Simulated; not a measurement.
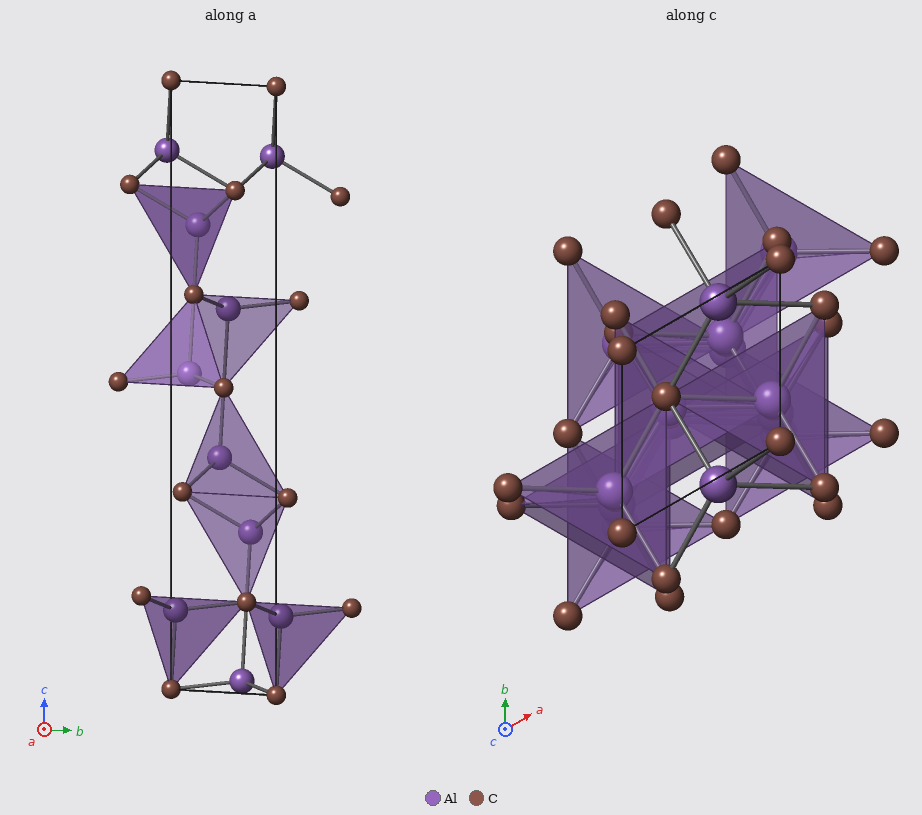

A polyhedral rendering, viewed along the a axis and along the c axis. The wireframe shows the unit cell. Some atoms of the next cells are drawn as well.

Al$_{4}$C$_{3}$, a = 3.35 Å, b = 3.35 Å, c = 16.78 Å, α = 93.44°, β = 91.15°, γ = 60.00°.

Run with DFT PBE, scalar-relativistic, plane waves, PAW and these settings: 420 eV cutoff, a 9×9×2 k-point grid, Gaussian smearing of 0.05 eV, no spin polarisation.

### Does it come out as a metal, or with a gap?

A semiconductor at this level, with a gap of 0.92 eV on the k-mesh (the true edges may lie between mesh points, so the gap can be somewhat smaller).

### Under what pressure is the structure?

The computed pressure is -0.7 GPa (stretched: it would shrink). The stress isn't hydrostatic: its largest component is 3.2 GPa in size.

The cell started as a structure as deposited in the Crystallography Open Database. The cell was then strained or its atoms displaced on purpose. The program was used for an electronic-structure calculation on it.

At this level of theory the run's own cell isn't at rest (forces up to 1.7 eV/Å), so its distances can differ from those at equilibrium, the more so the softer the solid.

Time and hardware: the PBE single point behind this (14 atoms in its input) took 12 s of wall time on 2 threads of Intel Xeon Platinum 8581C (Emerald Rapids), with a peak memory of 0.69 GiB. The command was `dft run input.yaml --threads 2 --pin off --max-ram 5120MiB --backend cpu --events-out ev --progress --plain --runs-dir out`. The host was shared, and the program was a development build.
